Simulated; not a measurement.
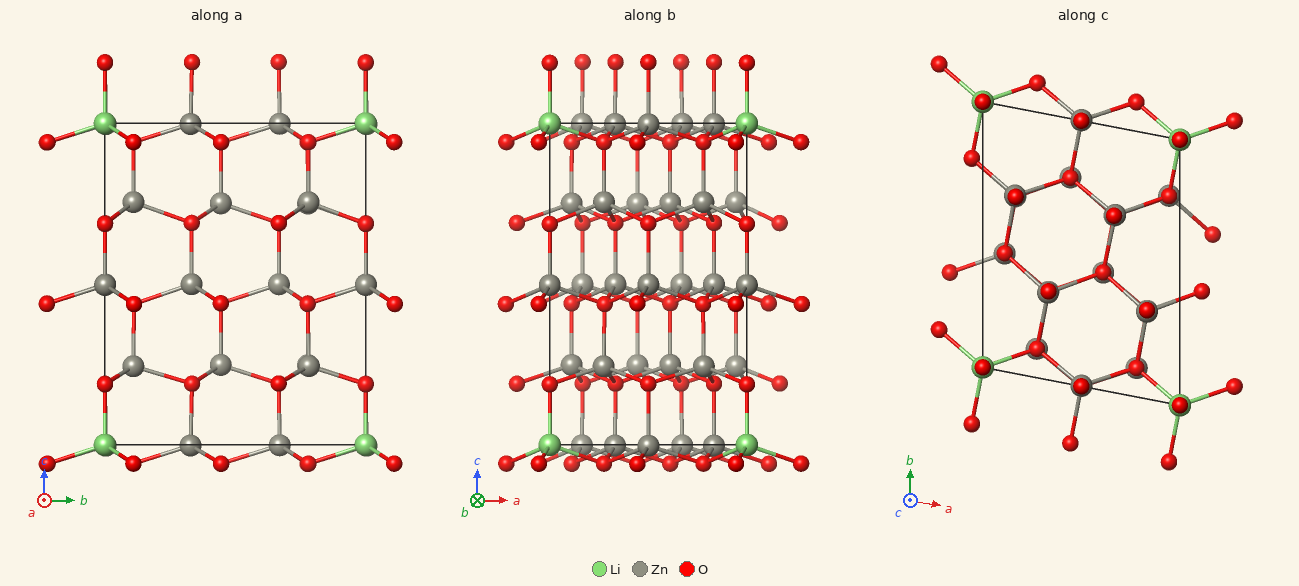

Ball-and-stick representation of a periodic structure, projected along the a axis, along the b axis and along the c axis. The lines enclose the cell (the run's own, in a reduced setting); boundary atoms appear with their images. Some atoms of the next cells are drawn as well.

Contacts drawn as bonds: Li–O up to 2.52 Å, O–Zn up to 2.44 Å (cut-off distances).

The composition is LiZn₂₃O₂₄.

Q: What are the neighbours of Zn?

A: Four O in a tetrahedral arrangement.

Q: What are the neighbours of Li?

A: Each Li has four O in a tetrahedral arrangement.

Q: What is the topology of the bonding, in broad terms?

A: The bonds build a three-dimensional framework.

The model was built from a measured structure from the Crystallography Open Database, repeated into a supercell with a point defect put in. The atoms were relaxed in a fixed cell with DFT, PBE, plane-wave PAW, scalar-relativistic, frozen cores.

Cost: the run behind this (48 atoms in its input) took 6.7 min of wall time on 4 threads of Intel Xeon Platinum 8259CL (Skylake/Cascade Lake), with a peak memory of 4.9 GiB. The host was shared with other jobs. The program was a development build.
